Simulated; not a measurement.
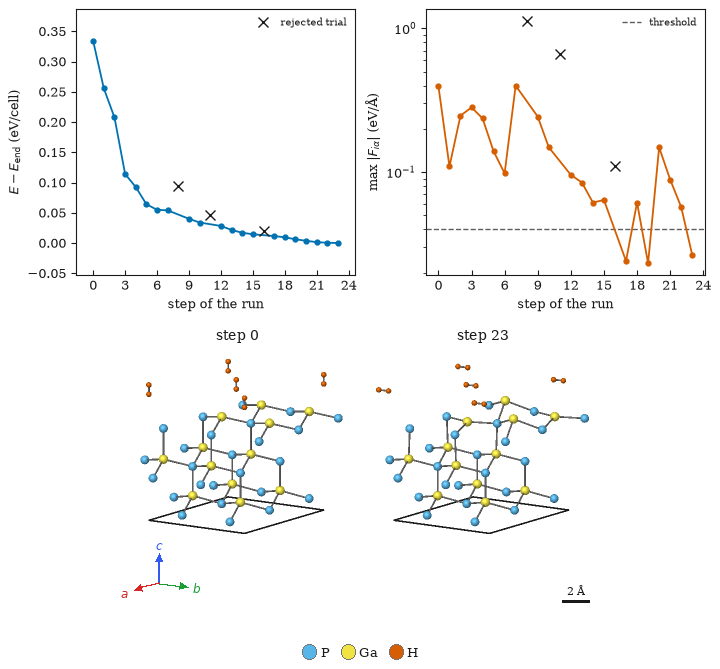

First and last geometry of a constrained relaxation of a slab of composition Ga3P3H (cut from the F-43m phase), with the history of the run. A ball-and-stick model of the cell of the calculation, outlined in the plane, without the vacuum (origin shifted), seen from a free direction.

Case: 2 H2 a cell, upright, over a bridge Ga-P site. The slab is the (1 1 1) face of GaP with H2 on it. 12 atoms are held fixed.

Computed with DFT PBE+D3(BJ), scalar-relativistic, plane waves, PAW.

Input
```yaml
crystal:
  lattice:
    - [7.7015734665, 0.0, 0.0]
    - [-3.8507867332, 6.6697582711, 0.0]
    - [0.0, 0.0, 25.8243469535]
  atoms:
    - { symbol: P, position: [0.5, 0.0, 0.3097851812] }
    - { symbol: P, position: [0.5, 0.5, 0.3097851812] }
    - { symbol: P, position: [0.0, 0.0, 0.3097851812] }
    - { symbol: P, position: [0.0, 0.5, 0.3097851812] }
    - { symbol: Ga, position: [0.1666666667, 0.8333333333, 0.340223068] }
    - { symbol: Ga, position: [0.1666666667, 0.3333333333, 0.340223068] }
    - { symbol: Ga, position: [0.6666666667, 0.8333333333, 0.340223068] }
    - { symbol: Ga, position: [0.6666666667, 0.3333333333, 0.340223068] }
    - { symbol: P, position: [0.6666666667, 0.8333333333, 0.4315367285] }
    - { symbol: P, position: [0.6666666667, 0.3333333333, 0.4315367285] }
    - { symbol: P, position: [0.1666666667, 0.8333333333, 0.4315367285] }
    - { symbol: P, position: [0.1666666667, 0.3333333333, 0.4315367285] }
    - { symbol: Ga, position: [0.3333333333, 0.6666666667, 0.4595772052] }
    - { symbol: Ga, position: [0.3333333333, 0.1666666667, 0.4595772052] }
    - { symbol: Ga, position: [0.8333333333, 0.6666666667, 0.4595772052] }
    - { symbol: Ga, position: [0.8333333333, 0.1666666667, 0.4595772052] }
    - { symbol: P, position: [0.8333333333, 0.6666666667, 0.5556507808] }
    - { symbol: P, position: [0.8333333333, 0.1666666667, 0.5556507808] }
    - { symbol: P, position: [0.3333333333, 0.6666666667, 0.5556507808] }
    - { symbol: P, position: [0.3333333333, 0.1666666667, 0.5556507808] }
    - { symbol: Ga, position: [0.5, 0.5, 0.581803061] }
    - { symbol: Ga, position: [0.5, 0.0, 0.581803061] }
    - { symbol: Ga, position: [0.0, 0.5, 0.581803061] }
    - { symbol: Ga, position: [0.0, 0.0, 0.581803061] }
    - { symbol: H, position: [0.9166666667, 1.0833333333, 0.6654450599] }
    - { symbol: H, position: [0.9166666667, 1.0833333333, 0.6944874206] }
    - { symbol: H, position: [1.4166666667, 1.5833333333, 0.6654450599] }
    - { symbol: H, position: [1.4166666667, 1.5833333333, 0.6944874206] }
basis:
  ecutwfc: 420
kpoints:
  mp_grid: { grid: [3, 3, 1] }
hamiltonian:
  xc: pbe
  dispersion: d3bj
scf:
  occupations: { method: gaussian, width: 0.05 }
output:
  forces: true
  eigenvalues: true
  write_density: true
  write_potential: true
  elf: true
  volumetric_format: npy
relax:
  adjacent_minimum: "off"
  f_tol: 0.04
  max_steps: 100
  constraints: [{ sites: [0, 1, 2, 3, 4, 5, 6, 7, 8, 9, 10, 11] }]
efield:
  axis: 3
  dipole_correction: true
  ramp_width: 0.04
```

Command:
```bash
dft run input.yaml --threads 4 --pin off --max-ram 10240MiB --backend cpu --events-out ev --progress --plain --runs-dir out
```

Question: What do the curves and the structures tell?

Answer: It converged. The largest moves, 1.20 Å, are those of H26 and H28. H28 goes at 74° to the normal (−c side). Largest moves by element: H 1.20 Å, Ga 0.41 Å, P 0.10 Å. The cell stays as it was. Near-neighbour distances that change, for instance: P17–Ga23 2.324 → 2.424 Å, P18–Ga22 2.324 → 2.381 Å, P18–Ga24 2.324 → 2.292 Å, Ga13–P19 2.481 → 2.449 Å. Bond angles that change, for instance: P17–Ga23–P18 111.9° → 99.8°, Ga16–P18–Ga24 106.9° → 95.1°, Ga16–P18–Ga22 106.9° → 117.0°. The energy falls by 0.334 eV per cell of the calculation in 20 accepted moves (23 points after the start). Largest force component left free by the constraints: 0.4 eV/Å at the start, 0.027 eV/Å at the end. The line search rejected the trial steps at points 8, 11, 16 of the run, counted from 0. The forces were under the threshold at step 17 (counted from 0), but the run went on from there. The run took 8.5 min on 4 threads of Intel(R) Xeon(R) Platinum 8488C (Sapphire Rapids), on a shared host, peak memory 3.3 GiB.

| step | E − E(0), meV/atom | largest force component, eV/Å | note |
| --- | --- | --- | --- |
| 0 | 0.00 | 0.3965 |  |
| 1 | -2.80 | 0.1094 |  |
| 2 | -4.51 | 0.2468 |  |
| 3 | -7.85 | 0.2817 |  |
| 4 | -8.62 | 0.2365 |  |
| 5 | -9.64 | 0.1395 |  |
| 6 | -9.96 | 0.0980 |  |
| 7 | -10.00 | 0.3996 |  |
| 8 | -8.54 | 1.1276 | rejected |
| 9 | -10.50 | 0.2431 |  |
| 10 | -10.71 | 0.1487 |  |
| 11 | -10.30 | 0.6677 | rejected |
| 12 | -10.92 | 0.0956 |  |
| 13 | -11.15 | 0.0846 |  |
| 14 | -11.32 | 0.0613 |  |
| 15 | -11.41 | 0.0639 |  |
| 16 | -11.21 | 0.1101 | rejected |
| 17 | -11.51 | 0.0241 |  |
| 18 | -11.59 | 0.0613 |  |
| 19 | -11.70 | 0.0232 |  |
| 20 | -11.79 | 0.1486 |  |
| 21 | -11.87 | 0.0887 |  |
| 22 | -11.91 | 0.0570 |  |
| 23 | -11.92 | 0.0265 |  |

Limits of the set-up: the periodic images lie only 7.7 Å apart, so the values are limited by the cell's size.
